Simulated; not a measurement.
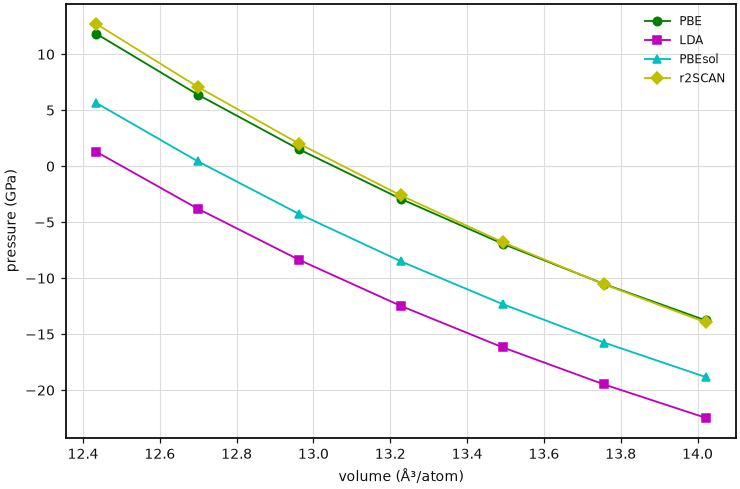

Plotted: pressure against volume, with one curve for each functional, for ZrC (space group Fm-3m).

Calculation: plane-wave DFT, no spin polarisation; energies at scaled volumes of the given cell, shape and fractions fixed, counted from the fit's minimum, third-order Birch-Murnaghan fit. All runs: no spin polarisation.

- k mesh: 10×10×10
- occupations: Fermi–Dirac
- smearing width: 0.05 eV
- potentials: built-in PAW

Settings that differ: PBE: density cutoff 1680 eV, wave cutoff 420 eV; LDA: density cutoff 1680 eV, wave cutoff 420 eV; PBEsol: density cutoff 1680 eV, wave cutoff 420 eV; r2SCAN: density cutoff 2000 eV, wave cutoff 500 eV.

> Order the curves by fitted bulk modulus, smallest first.

PBE 222.0, r2SCAN 229.3, PBEsol 236.0, LDA 246.9 GPa.

> For PBE: read off the course of the pressure.

It falls from 11.84 GPa at volume 12.43 Å³/atom to −13.77 GPa at 14.02 Å³/atom, and changes sign near 13.05 Å³/atom.

Cost: 32 timed runs behind this (inputs of 2 atoms) needed 0.53 to 13 s of wall time each (median 1.2 s), on 1 to 2 threads of Arm Neoverse V2 or Intel Xeon at 2.3 GHz. The hosts were shared, and the program was a development build.
